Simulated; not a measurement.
System: WC, space group Fm-3m (No. 225).

Starting cell:
```yaml
crystal:
  lattice:
    - [0.00000, 2.19268, 2.19268]
    - [2.19268, 0.00000, 2.19268]
    - [2.19268, 2.19268, 0.00000]
  atoms:
    - { symbol: W, position: [0.00000, 0.00000, 0.00000] }
    - { symbol: C, position: [0.50000, 0.50000, 0.50000] }
```

Computed with an electronic-structure code: biaxial strain in the xy plane and strain along z of a crystal, fractional coordinates fixed, by plane-wave density functional theory with PAW datasets, free energies less that of the undisturbed cell, pressure positive in compression. Level: PBEsol, no spin polarisation.

- wave cutoff: 420 eV
- k mesh: 18×18×18
- occupations: Gaussian
- smearing width: 0.15 eV
- k shift: (0, 0, 0) (mesh steps)
- start: as given

What does the calculation give for the map of the energy change and pressure over strain zz and strain xx = yy? The grid: strain zz −0.08, −0.04, 0, 0.04, 0.08 ; strain xx = yy −0.08, −0.04, 0, 0.04, 0.08.

At the origin the energy is lower than all eight neighbouring grid points, so a minimum lies at or close to the given structure. The energy change is least, 0 meV/atom, at strain zz of 0 and strain xx = yy of 0, and largest, 723 meV/atom, at strain zz of −0.08 and strain xx = yy of −0.08. Near the origin the softest direction lies along strain zz, turned by about 16° so that strain xx = yy takes the opposite sign; the curvature across the valley is 3.0 times that along it. The pressure is least, −57 GPa, at strain zz of 0.08 and strain xx = yy of 0.08, and largest, 139 GPa, at strain zz of −0.08 and strain xx = yy of −0.08.

Energy change (meV/atom); rows strain xx = yy, columns strain zz:
```tsv
	-0.08	-0.04	0	0.04	0.08
-0.08	723	498	400	379	406
-0.04	294	112	56	77	141
0	158	18	0	59	159
0.04	214	115	134	226	360
0.08	391	329	384	509	673
```

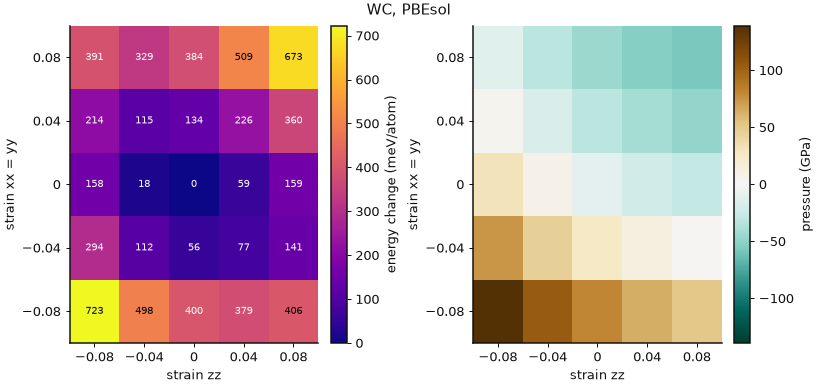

Keep in mind: reference crystal is not relaxed.

Time and hardware: 25 of the runs behind this (PBEsol single point; inputs of 2 atoms) took 3.1 to 9.9 s of wall time each (median 7.2 s), on one thread of Intel Xeon Platinum 8488C (Sapphire Rapids). Launch command: `dft run input.yaml --threads 1 --pin off --max-ram 2560MiB --backend cpu --events-out ev --progress --plain --runs-dir out`. The hosts were shared, and the program was a development build.
